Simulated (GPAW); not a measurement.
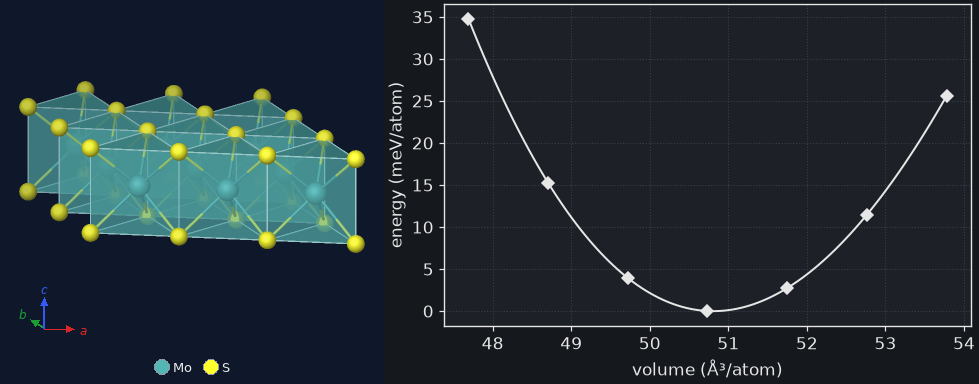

Plotted: energy against volume for MoS₂, space group P-6m2 (No. 187). The slab (repeated in the plane, vacuum cut away) is drawn beside the plot.

Structure:
```
Mo S
1.0
     3.18413    0.00000    0.00000
    -1.59206    2.75753    0.00000
     0.00000    0.00000   17.33460
Mo S
1 2
Direct
  0.00000 0.00000 0.00000
  0.33333 0.66667 0.91051
  0.33333 0.66667 0.08949
```

Computed with GPAW 26.7.0: PAW DFT in plane waves, on a grid or in atomic orbitals, no spin polarisation; energies at scaled volumes of the given cell, shape and fractions fixed, counted from the fit's minimum, third-order Birch-Murnaghan fit. Level: r2SCAN.

- k mesh: 8×8×2
- occupations: Fermi–Dirac
- smearing width: 0.05 eV
- potentials: GPAW PAW data sets (gpaw data 1.2.1)
- wave cutoff: 600 eV
- program settings: basis pw

This calculation gives: equilibrium volume 50.81 Å³/atom and bulk modulus 52.2 GPa.

Now the level changes from r2SCAN to LDA. What happens?

The equilibrium volume falls from 50.81 to 48.67 Å³/atom (−4.2 %) and the bulk modulus rises from 52.2 to 56.9 GPa (+9.0 %).

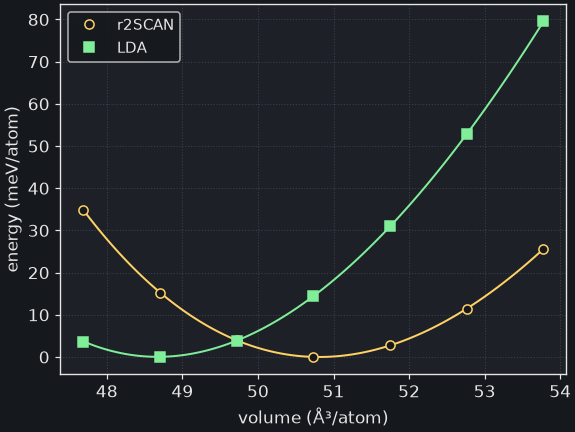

The two results together.

For r2SCAN, limits of the calculation: the atomic fractions, and in a volume scan the shape, are frozen while scaling, which makes layered, chain and framework solids too stiff.

For LDA, limits of the calculation: the atomic fractions, and in a volume scan the shape, are frozen while scaling, which makes layered, chain and framework solids too stiff.

V0 and the bulk modulus come from third-order Birch–Murnaghan fits.

Wall time of the runs with 3 atoms in the input: r2SCAN equation of state, 2.2 min on 4 MPI ranks of Intel Xeon 6975P-C (Granite Rapids); LDA equation of state, 4.7 min on one thread of Arm Neoverse V2. This isn't a like-for-like benchmark. The hosts were shared with other jobs, which can slow a run.
